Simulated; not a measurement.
## Electronic structure of Si in real space

```yaml
crystal:
  lattice:
    - [4.74274, 0.00000, 0.00000]
    - [0.00000, 4.74274, 0.00000]
    - [0.00000, 0.00000, 2.65853]
  atoms:
    - { symbol: Si, position: [0.50000, 0.00000, 0.25000] }
    - { symbol: Si, position: [0.00000, 0.50000, 0.75000] }
    - { symbol: Si, position: [0.00000, 0.00000, 0.50000] }
    - { symbol: Si, position: [0.50000, 0.50000, 0.00000] }
```

Space group I4₁/amd; a cell that goes back to a database of computed crystals (as listed there, or changed since), not necessarily the ambient phase; computed pressure about 3 GPa in this cell.

The calculation used DFT r2SCAN, scalar-relativistic, plane waves, PAW.

Core electrons are frozen (PAW), and the valence fields are smoothed inside the atomic spheres.

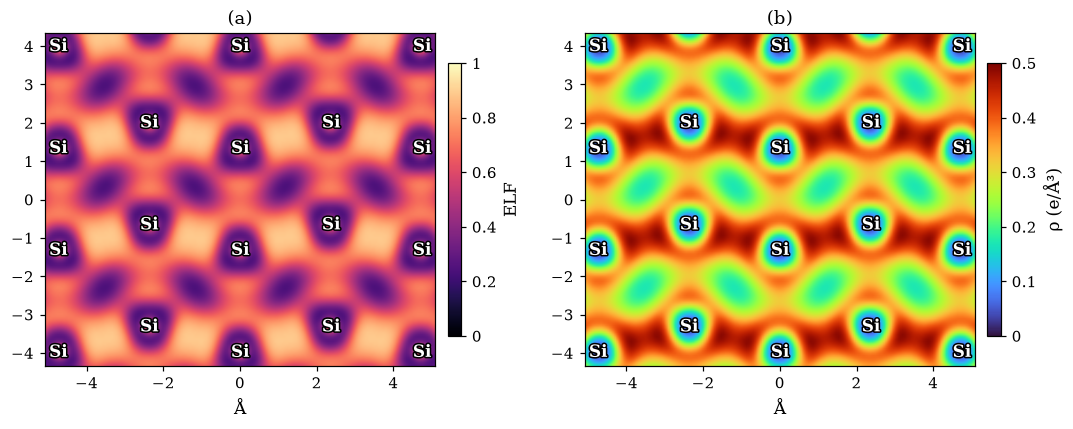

Figure 1. (a) ELF; (b) valence pseudo-density on the (010) plane of the conventional cell.

> What does the map show?

- Atoms in the plane: Si.
- Si–Si (2.46 Å): ρ is about 0.46 e/Å³ halfway; the ELF peaks at about 0.90 between the atoms.
- Between the atoms the lowest density in this plane is 0.17 e/Å³.

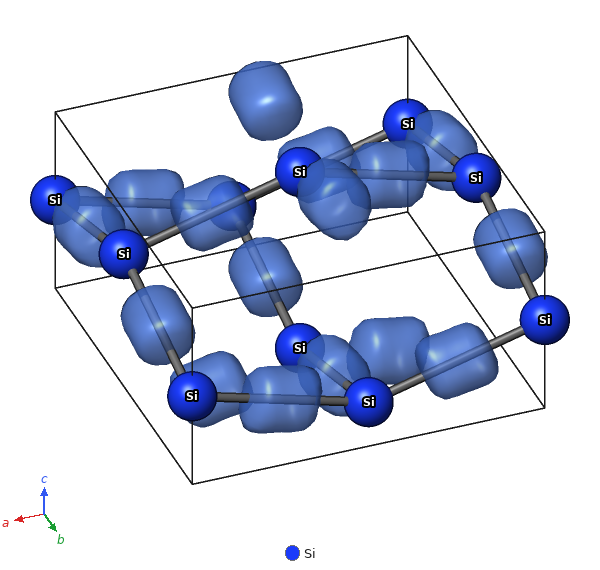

Figure 2. Isosurface of the ELF at 0.8 (blue), seen at an oblique angle. Only the valence region is drawn (cores and ρ < 0.01 e/Å³ removed). Sticks mark near contacts.

> Identify the bonds, lone pairs and shells in this picture.

At this value the surface marks out eight regions between bonded Si–Si atoms, counted in one cell of 4 atoms. Any copies at cell faces, edges or corners count once.

> Does the calculation give a band gap?

It is metallic or semimetallic at this level of theory: no gap opens.

A run of the r2SCAN single point behind this (2 atoms in its input) took 39 s on one thread of Intel Xeon Platinum 8259CL (Skylake/Cascade Lake), with a peak memory of 0.66 GiB. Command: `dft run input.yaml --threads 1 --pin off --max-ram 2560MiB --backend cpu --events-out ev --progress --plain --runs-dir out`. The host was shared, and the program was a development build.
